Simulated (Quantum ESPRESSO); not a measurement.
**Ni: projected density-of-states run (part 1 of 2)**

System: Ni (Fm-3m, 1 atom in the cell).
Method: Kohn-Sham DFT of a periodic cell, PBEsol, GBRV 1.5 PBEsol, no spin polarisation (Quantum ESPRESSO 7.5).

The structure derives from a Materials Project entry.

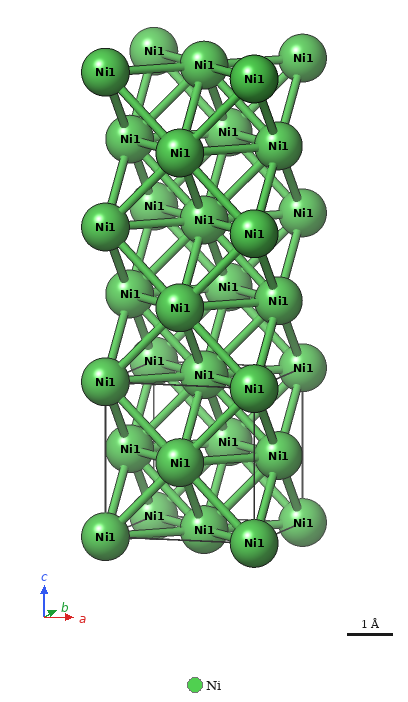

*The structure as given in the input (ball-and-stick view of the cell 4 times as large as that of the calculation, set on its symmetry axes, repeated 1 × 1 × 3, seen slightly off an axis; atoms are numbered from 1 in the order of the input). An atom can appear more than once, as a periodic image.*

Near neighbours in the periodic cell (some may lie outside the picture): Ni has 12 Ni at 2.46 Å.

Results in brief:

- outcome: converged
- space group (tolerance 0.01 Å): Fm-3m (225)
- electrons treated: 18
- free energy: −4667.8964 eV
- Fermi energy: 18.305 eV
- gap on the k-point mesh: none (metallic)
- pressure: −3.70 GPa
- largest force (length of the vector): under 0.001 eV/Å
- hardware: 2 threads of Arm Neoverse V2, 24 GiB of memory available, shared host
- wall time: 8.3 s (CPU time 15 s)
- peak memory: 0.12 GiB

Remarks:

The run has no spin polarisation, so a magnetic state may lie lower.

Input file:
```
&CONTROL
  calculation = 'scf'
  prefix = 'pwscf'
  outdir = './tmp'
  pseudo_dir = './pseudo'
  tprnfor = .true.
  tstress = .true.
  disk_io = 'low'
/
&SYSTEM
  ibrav = 0
  nat = 1
  ntyp = 1
  ecutwfc = 45
  ecutrho = 360
  nbnd = 15
  occupations = 'smearing'
  smearing = 'fd'
  degauss = 0.00367493
/
&ELECTRONS
  conv_thr = 2d-10
  electron_maxstep = 120
  mixing_beta = 0.5
/
ATOMIC_SPECIES
Ni    58.6934 ni_pbesol_v1.4.uspp.F.UPF
CELL_PARAMETERS angstrom
   0.0000000000    1.7375729330    1.7375729330
   1.7375729330    0.0000000000    1.7375729330
   1.7375729330    1.7375729330    0.0000000000
ATOMIC_POSITIONS crystal
Ni     0.0000000000    0.0000000000    0.0000000000
K_POINTS automatic
11 11 11 0 0 0
```

File nscf.in:
```
&CONTROL
  calculation = 'nscf'
  prefix = 'pwscf'
  outdir = './tmp'
  pseudo_dir = './pseudo'
  disk_io = 'low'
/
&SYSTEM
  ibrav = 0
  nat = 1
  ntyp = 1
  ecutwfc = 45
  ecutrho = 360
  nbnd = 15
  occupations = 'tetrahedra_opt'
/
&ELECTRONS
  conv_thr = 1d-08
  electron_maxstep = 120
  mixing_beta = 0.5
  startingwfc = 'random'
/
ATOMIC_SPECIES
Ni    58.6934 ni_pbesol_v1.4.uspp.F.UPF
CELL_PARAMETERS angstrom
   0.0000000000    1.7375729330    1.7375729330
   1.7375729330    0.0000000000    1.7375729330
   1.7375729330    1.7375729330    0.0000000000
ATOMIC_POSITIONS crystal
Ni     0.0000000000    0.0000000000    0.0000000000
K_POINTS automatic
17 17 17 0 0 0
```

File projwfc.in:
```
&PROJWFC
  prefix = 'pwscf'
  outdir = './tmp'
  filpdos = 'p'
  Emin = 3
  Emax = 28
  DeltaE = 0.05
/
```

Run as:
```bash
OMP_NUM_THREADS=1 mpirun -n 2 pw.x -nk 2 -in pw.in > pw.out
OMP_NUM_THREADS=1 mpirun -n 2 pw.x -nk 2 -in nscf.in > nscf.out
OMP_NUM_THREADS=1 mpirun -n 1 projwfc.x -in projwfc.in > projwfc.out
```

What the program printed:
```
This program is part of the open-source Quantum ESPRESSO suite
     for quantum simulation of materials; please cite
         "P. Giannozzi et al., J. Phys.:Condens. Matter 21 395502 (2009);
         "P. Giannozzi et al., J. Phys.:Condens. Matter 29 465901 (2017);
         "P. Giannozzi et al., J. Chem. Phys. 152 154105 (2020);
          URL
     in publications or presentations arising from this work. More details at

     Message from routine setup:
     using ibrav=0 with symmetry is DISCOURAGED, use correct ibrav instead

     K-points division:     npool     =       2
     Subspace diagonalization in iterative solution of the eigenvalue problem:
     a serial algorithm will be used

     G-vector sticks info
     --------------------
     sticks:   dense  smooth     PW     G-vecs:    dense   smooth      PW
     Sum         535     265     91                 8099     2891     609

     Using Slab Decomposition

     bravais-lattice index     =            0
     lattice parameter (alat)  =       4.6436  a.u.
     unit-cell volume          =      70.8037 (a.u.)^3
     number of atoms/cell      =            1
     number of atomic types    =            1
     number of electrons       =        18.00
     number of Kohn-Sham states=           15
     kinetic-energy cutoff     =      45.0000  Ry
     charge density cutoff     =     360.0000  Ry
     scf convergence threshold =      2.0E-10
     mixing beta               =       0.5000
     number of iterations used =            8  plain     mixing
     Exchange-correlation= SLA  PW   PSX  PSC
                           (   1   4  10   8   0   0   0)

     celldm(1)=   4.643623  celldm(2)=   0.000000  celldm(3)=   0.000000
     celldm(4)=   0.000000  celldm(5)=   0.000000  celldm(6)=   0.000000

     crystal axes: (cart. coord. in units of alat)
               a(1) = (   0.000000   0.707107   0.707107 )
               a(2) = (   0.707107   0.000000   0.707107 )
               a(3) = (   0.707107   0.707107   0.000000 )

     reciprocal axes: (cart. coord. in units 2 pi/alat)
               b(1) = ( -0.707107  0.707107  0.707107 )
               b(2) = (  0.707107 -0.707107  0.707107 )
               b(3) = (  0.707107  0.707107 -0.707107 )

     PseudoPot. # 1 for Ni read from file:
     ni_pbesol_v1.4.uspp.F.UPF
     Pseudo is Ultrasoft + core correction, Zval = 18.0
     Generated by new atomic code, or converted to UPF format
     Using radial grid of  865 points,  6 beta functions with:
                l(1) =   0
                l(2) =   0
                l(3) =   1
                l(4) =   1
                l(5) =   2
                l(6) =   2
     Q(r) pseudized with 10 coefficients,  rinner =    0.980   0.980   0.980
                                                       0.980   0.980

     atomic species   valence    mass     pseudopotential
     Ni               18.00    58.69340     Ni( 1.00)

     48 Sym. Ops., with inversion, found

   Cartesian axes

     site n.     atom                  positions (alat units)
         1        Ni     tau(   1) = (   0.0000000   0.0000000   0.0000000  )

     number of k points=    56  Fermi-Dirac smearing, width (Ry)=  0.0037
                       cart. coord. in units 2pi/alat
        k(    1) = (   0.0000000   0.0000000   0.0000000), wk =   0.0015026
        k(    2) = (   0.0642824   0.0642824  -0.0642824), wk =   0.0120210
        k(    3) = (   0.1285649   0.1285649  -0.1285649), wk =   0.0120210
        k(    4) = (   0.1928473   0.1928473  -0.1928473), wk =   0.0120210
        k(    5) = (   0.2571297   0.2571297  -0.2571297), wk =   0.0120210
        k(    6) = (   0.3214122   0.3214122  -0.3214122), wk =   0.0120210
        k(    7) = (   0.1285649   0.0000000  -0.0000000), wk =   0.0090158
        k(    8) = (   0.1928473   0.0642824  -0.0642824), wk =   0.0360631
        k(    9) = (   0.2571297   0.1285649  -0.1285649), wk =   0.0360631
        k(   10) = (   0.3214122   0.1928473  -0.1928473), wk =   0.0360631
        k(   11) = (   0.3856946   0.2571297  -0.2571297), wk =   0.0360631
        k(   12) = (  -0.2571297  -0.3856946   0.3856946), wk =   0.0360631
        k(   13) = (  -0.1928473  -0.3214122   0.3214122), wk =   0.0360631
        k(   14) = (  -0.1285649  -0.2571297   0.2571297), wk =   0.0360631
        k(   15) = (  -0.0642824  -0.1928473   0.1928473), wk =   0.0360631
        k(   16) = (  -0.0000000  -0.1285649   0.1285649), wk =   0.0180316
        k(   17) = (   0.2571297   0.0000000  -0.0000000), wk =   0.0090158
        k(   18) = (   0.3214122   0.0642824  -0.0642824), wk =   0.0360631
        k(   19) = (   0.3856946   0.1285649  -0.1285649), wk =   0.0360631
        k(   20) = (   0.4499770   0.1928473  -0.1928473), wk =   0.0360631
        k(   21) = (  -0.1928473  -0.4499770   0.4499770), wk =   0.0360631
        k(   22) = (  -0.1285649  -0.3856946   0.3856946), wk =   0.0360631
        k(   23) = (  -0.0642824  -0.3214122   0.3214122), wk =   0.0360631
        k(   24) = (   0.0000000  -0.2571297   0.2571297), wk =   0.0180316
        k(   25) = (   0.3856946   0.0000000  -0.0000000), wk =   0.0090158
        k(   26) = (   0.4499770   0.0642824  -0.0642824), wk =   0.0360631
        k(   27) = (   0.5142595   0.1285649  -0.1285649), wk =   0.0360631
        k(   28) = (  -0.1285649  -0.5142595   0.5142595), wk =   0.0360631
        k(   29) = (  -0.0642824  -0.4499770   0.4499770), wk =   0.0360631
        k(   30) = (  -0.0000000  -0.3856946   0.3856946), wk =   0.0180316
        k(   31) = (   0.5142595   0.0000000  -0.0000000), wk =   0.0090158
        k(   32) = (   0.5785419   0.0642824  -0.0642824), wk =   0.0360631
        k(   33) = (  -0.0642824  -0.5785419   0.5785419), wk =   0.0360631
        k(   34) = (  -0.0000000  -0.5142595   0.5142595), wk =   0.0180316
        k(   35) = (   0.6428243  -0.0000000   0.0000000), wk =   0.0090158
        k(   36) = (  -0.0000000  -0.6428243   0.6428243), wk =   0.0180316
        k(   37) = (   0.2571297   0.1285649   0.0000000), wk =   0.0360631
        k(   38) = (   0.3214122   0.1928473  -0.0642824), wk =   0.0721262
        k(   39) = (   0.3856946   0.2571297  -0.1285649), wk =   0.0721262
        k(   40) = (  -0.2571297  -0.3856946   0.5142595), wk =   0.0721262
        k(   41) = (   0.3856946   0.1285649  -0.0000000), wk =   0.0360631
        k(   42) = (   0.4499770   0.1928473  -0.0642824), wk =   0.0721262
        k(   43) = (  -0.1928473  -0.4499770   0.5785419), wk =   0.0721262
        k(   44) = (  -0.1285649  -0.3856946   0.5142595), wk =   0.0721262
        k(   45) = (  -0.0642824  -0.3214122   0.4499770), wk =   0.0721262
        k(   46) = (   0.0000000  -0.2571297   0.3856946), wk =   0.0360631
        k(   47) = (   0.5142595   0.1285649   0.0000000), wk =   0.0360631
        k(   48) = (  -0.1285649  -0.5142595   0.6428243), wk =   0.0721262
        k(   49) = (  -0.0642824  -0.4499770   0.5785419), wk =   0.0721262
        k(   50) = (   0.0000000  -0.3856946   0.5142595), wk =   0.0360631
        k(   51) = (  -0.0642824  -0.5785419   0.7071068), wk =   0.0360631
        k(   52) = (  -0.0000000  -0.5142595   0.6428243), wk =   0.0360631
        k(   53) = (  -0.1928473  -0.4499770   0.7071068), wk =   0.0360631
        k(   54) = (  -0.1285649  -0.3856946   0.6428243), wk =   0.0721262
        k(   55) = (  -0.0642824  -0.4499770   0.7071068), wk =   0.0360631
        k(   56) = (   0.0000000  -0.3856946   0.6428243), wk =   0.0360631

     Dense  grid:     8099 G-vectors     FFT dimensions: (  30,  30,  30)

     Smooth grid:     2891 G-vectors     FFT dimensions: (  20,  20,  20)

     Check: negative core charge=   -0.000008

     Initial potential from superposition of free atoms

     starting charge      16.0000, renormalised to      18.0000
     Starting wfcs are   13 randomized atomic wfcs +    2 random wfcs

     Self-consistent Calculation

     iteration #  1     ecut=    45.00 Ry     beta= 0.50
     Davidson diagonalization with overlap
     ethr =  1.00E-02,  avg # of iterations =  4.7

     total energy              =    -330.31051068 Ry
     estimated scf accuracy    <      30.74152607 Ry

     iteration #  2     ecut=    45.00 Ry     beta= 0.50
     Davidson diagonalization with overlap
     ethr =  1.00E-02,  avg # of iterations =  3.0

     total energy              =    -340.93780565 Ry
     estimated scf accuracy    <      18.56509088 Ry

     iteration #  3     ecut=    45.00 Ry     beta= 0.50
     Davidson diagonalization with overlap
     ethr =  1.00E-02,  avg # of iterations =  2.0

     total energy              =    -343.05197109 Ry
     estimated scf accuracy    <       0.23373683 Ry

     iteration #  4     ecut=    45.00 Ry     beta= 0.50
     Davidson diagonalization with overlap
     ethr =  1.30E-03,  avg # of iterations =  1.2

     total energy              =    -343.08444359 Ry
     estimated scf accuracy    <       0.00476452 Ry

     iteration #  5     ecut=    45.00 Ry     beta= 0.50
     Davidson diagonalization with overlap
     ethr =  2.65E-05,  avg # of iterations =  2.7

     total energy              =    -343.07616502 Ry
     estimated scf accuracy    <       0.04846934 Ry

     iteration #  6     ecut=    45.00 Ry     beta= 0.50
     Davidson diagonalization with overlap
     ethr =  2.65E-05,  avg # of iterations =  2.0

     total energy              =    -343.08408182 Ry
     estimated scf accuracy    <       0.00016606 Ry

     iteration #  7     ecut=    45.00 Ry     beta= 0.50
     Davidson diagonalization with overlap
     ethr =  9.23E-07,  avg # of iterations =  1.6

     total energy              =    -343.08402762 Ry
     estimated scf accuracy    <       0.00013409 Ry

     iteration #  8     ecut=    45.00 Ry     beta= 0.50
     Davidson diagonalization with overlap
     ethr =  7.45E-07,  avg # of iterations =  2.0

     total energy              =    -343.08405794 Ry
     estimated scf accuracy    <       0.00001728 Ry

     iteration #  9     ecut=    45.00 Ry     beta= 0.50
     Davidson diagonalization with overlap
     ethr =  9.60E-08,  avg # of iterations =  1.1

     total energy              =    -343.08406090 Ry
     estimated scf accuracy    <       0.00000012 Ry

     iteration # 10     ecut=    45.00 Ry     beta= 0.50
     Davidson diagonalization with overlap
     ethr =  6.65E-10,  avg # of iterations =  2.0

     total energy              =    -343.08406094 Ry
     estimated scf accuracy    <       0.00000005 Ry

     iteration # 11     ecut=    45.00 Ry     beta= 0.50
     Davidson diagonalization with overlap
     ethr =  2.91E-10,  avg # of iterations =  1.0

     total energy              =    -343.08406095 Ry
     estimated scf accuracy    <          3.7E-09 Ry

     iteration # 12     ecut=    45.00 Ry     beta= 0.50
     Davidson diagonalization with overlap
     ethr =  2.08E-11,  avg # of iterations =  1.4

     End of self-consistent calculation

          k = 0.0000 0.0000 0.0000 (   339 PWs)   bands (ev):

   -84.5282 -44.9246 -44.9246 -44.9246   9.0775  16.3390  16.3390  16.3390
    17.5215  17.5215  42.1782  46.4344  46.4344  46.4344  49.2068

          k = 0.0643 0.0643-0.0643 (   341 PWs)   bands (ev):

   -84.5249 -44.9451 -44.9275 -44.9275   9.4102  16.2460  16.4137  16.4137
    17.4908  17.4908  40.9682  43.8289  45.7781  45.7781  50.1903

          k = 0.1286 0.1286-0.1286 (   356 PWs)   bands (ev):

   -84.5163 -44.9999 -44.9353 -44.9353  10.3655  16.0367  16.5477  16.5477
    17.4860  17.4860  36.6889  42.9400  44.8563  44.8563  50.5723

          k = 0.1928 0.1928-0.1928 (   353 PWs)   bands (ev):

   -84.5049 -45.0714 -44.9455 -44.9455  11.7613  15.9361  16.5357  16.5357
    17.6943  17.6943  32.1300  42.1424  44.1887  44.1887  49.2724

          k = 0.2571 0.2571-0.2571 (   359 PWs)   bands (ev):

   -84.4944 -45.1367 -44.9549 -44.9549  13.0462  16.4050  16.4050  16.4429
    18.0345  18.0345  28.0407  41.2928  43.8044  43.8044  47.4520

          k = 0.3214 0.3214-0.3214 (   356 PWs)   bands (ev):

   -84.4882 -45.1754 -44.9604 -44.9604  13.5632  16.3055  16.3055  17.7186
    18.2733  18.2733  25.0698  40.7729  43.6529  43.6529  46.4085

          k = 0.1286 0.0000-0.0000 (   339 PWs)   bands (ev):

   -84.5239 -44.9445 -44.9321 -44.9321   9.5203  16.1690  16.4688  16.4688
    17.3675  17.5810  41.4516  43.8637  43.8637  44.6336  50.8969

          k = 0.1928 0.0643-0.0643 (   353 PWs)   bands (ev):

   -84.5170 -44.9852 -44.9414 -44.9378  10.2669  15.9646  16.6079  16.6222
    17.2555  17.6418  38.4422  42.0490  42.3861  45.6032  49.5756

          k = 0.2571 0.1286-0.1286 (   359 PWs)   bands (ev):

   -84.5065 -45.0496 -44.9524 -44.9471  11.5287  15.7756  16.5517  16.6835
    17.4787  17.8171  33.8241  41.2697  41.4072  45.5164  48.7304

          k = 0.3214 0.1928-0.1928 (   362 PWs)   bands (ev):

   -84.4958 -45.1150 -44.9615 -44.9591  12.9157  15.8951  16.3506  16.5901
    18.0685  18.1051  29.5141  40.4414  40.9731  43.7365  48.8124

          k = 0.3857 0.2571-0.2571 (   366 PWs)   bands (ev):

   -84.4881 -45.1610 -44.9698 -44.9659  13.6741  16.1444  16.4685  16.6727
    18.3019  18.9795  25.9739  39.6184  41.1708  42.4272  48.6877

          k =-0.2571-0.3857 0.3857 (   364 PWs)   bands (ev):
```
